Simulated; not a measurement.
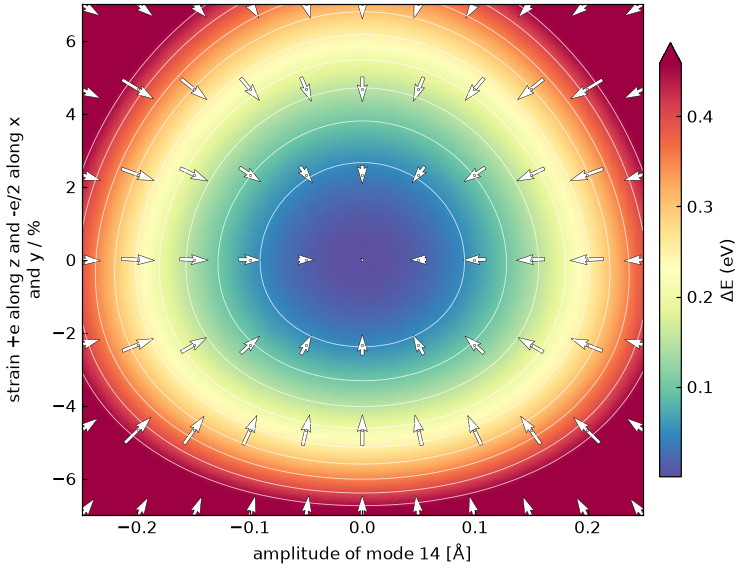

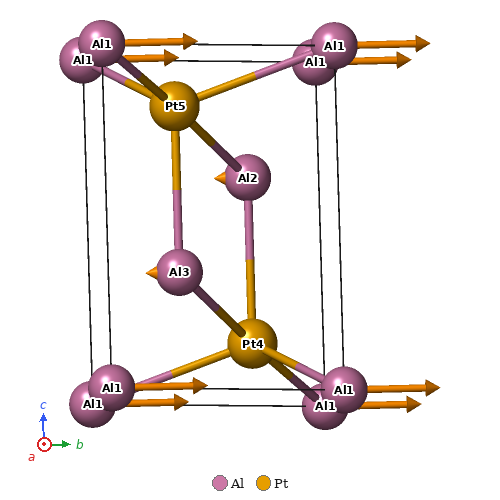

Energy landscape of Al3Pt2 (P-3m1, No. 164; 5 atoms in the cell). The energy is mapped over a normal mode and a strain (zone-centre modes of the 5-atom cell of this scan) (x along [1 0 0], y along [1 2 0], z along [0 0 1] of the conventional cell). First axis: amplitude of mode 14 (336 cm⁻¹), largest displacement in the unstrained cell. Second axis: strain +e along z and -e/2 along x and y. Nothing is relaxed (the pattern is fixed in fractional coordinates). Grid: 11 × 7 points; 42 points were computed and 35 follow by symmetry. Points are written as (first, second). Energies are in eV per cell, from the lowest grid point. Theory: DFT PBEsol, scalar-relativistic, plane waves, PAW. Settings: cutoff 420 eV, k-mesh 12×12×8 in the order of the run's cell vectors, gaussian smearing 0.15 eV, no spin polarisation.

The picture shows a smooth colour map with a few white contour lines, dots at the grid points, arrows along the force (downhill), their lengths compressed, one colour for all values above the top of the scale. Between grid points the surface is interpolated. The second picture is the structure at the lowest point

### Where are the wells?

The lowest grid point is at (0.000 Å, 0.00 %). It is the only kind of minimum in the scanned range. The highest grid point, (−0.249 Å, −7.00 %), lies 0.823 eV above the lowest.

The whole map (42 points run) took 9.6 min on 4 threads of Arm Neoverse V2, on a shared host.
